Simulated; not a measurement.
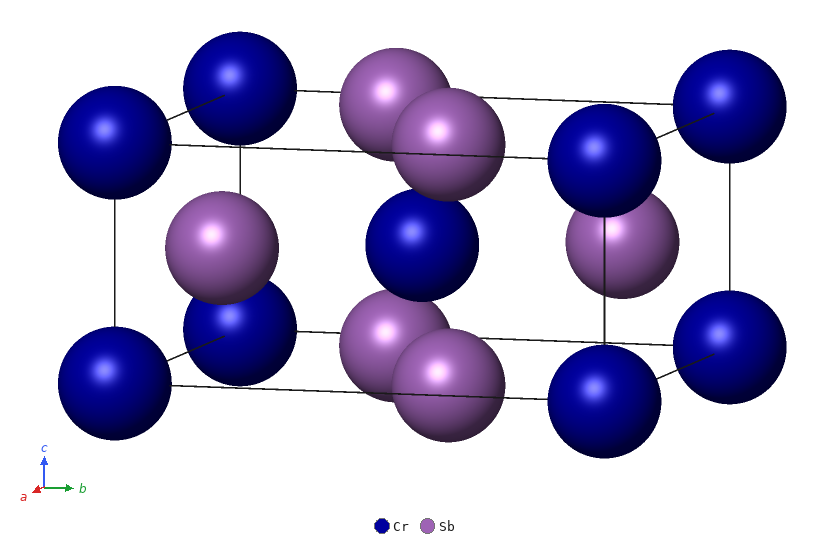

The figure gives a spheres-only picture of the atoms, viewed slightly off an axis. The frame is the conventional unit cell; atoms at its boundary are shown with their periodic copies.

Cell: a = 6.03 Å, b = 6.87 Å, c = 3.27 Å, α = 90.00°, β = 90.00°, γ = 90.00°.

Formula?

CrSb2. The cell holds 2 Cr, 4 Sb, counting shared atoms by their share.

What space-group symmetry does the structure have?

Pnnm (No. 58), with Cr on 2a and Sb on 4g.

Its origin is a structure as deposited in the Crystallography Open Database. Earlier steps of the study may have refined or changed the cell and positions. It was the input of a calculation with the program.

Cost: the run behind this (6 atoms in its input) needed 18 s of wall time on 2 threads (processor not recorded). The program was a development build.
